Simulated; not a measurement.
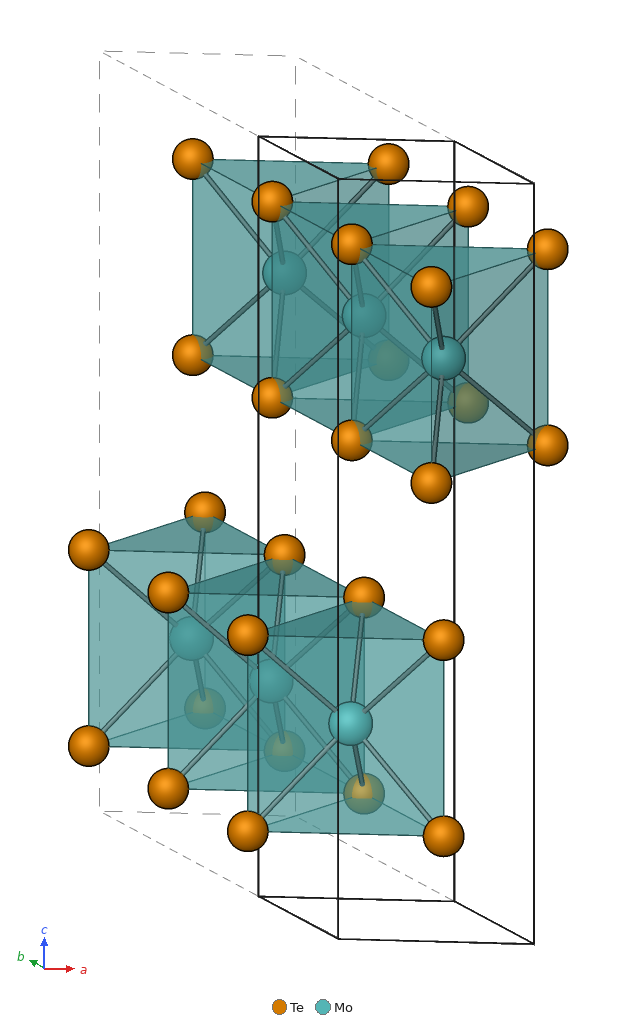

The crystal in a polyhedral representation, seen slightly off an axis. The unit cell (solid box) is repeated to 1×3×1 cells. Some atoms of the next cells are drawn as well.

The stoichiometry is Te2Mo. Its symmetry is the lowest possible, P1. It is a distorted form of a primitive hexagonal structure, space group P6_3/mmc (No. 194) within 0.25 Å: 2H molybdenite (MoS₂) type. Cell content: 4 Te, 2 Mo, that is 2 formula units. The polyhedra are MoTe6 trigonal prisms; they share edges. About every Te there are three Mo in a trigonal pyramidal arrangement. Each Mo atom is coordinated by six Te in a trigonal prismatic arrangement. The contacts within bonding distance build Te2Mo layers parallel to (001).

Starting structure: a structure as deposited in the Crystallography Open Database. The cell was then strained or its atoms displaced on purpose. The program was used for an electronic-structure calculation on it.

Run time: a run of the LDA single point behind this (6 atoms in its input) took 63 s of wall time on 2 threads of Arm Neoverse V1, with a peak memory of 0.98 GiB. The host was shared, so the time is rough. The program was a development build.
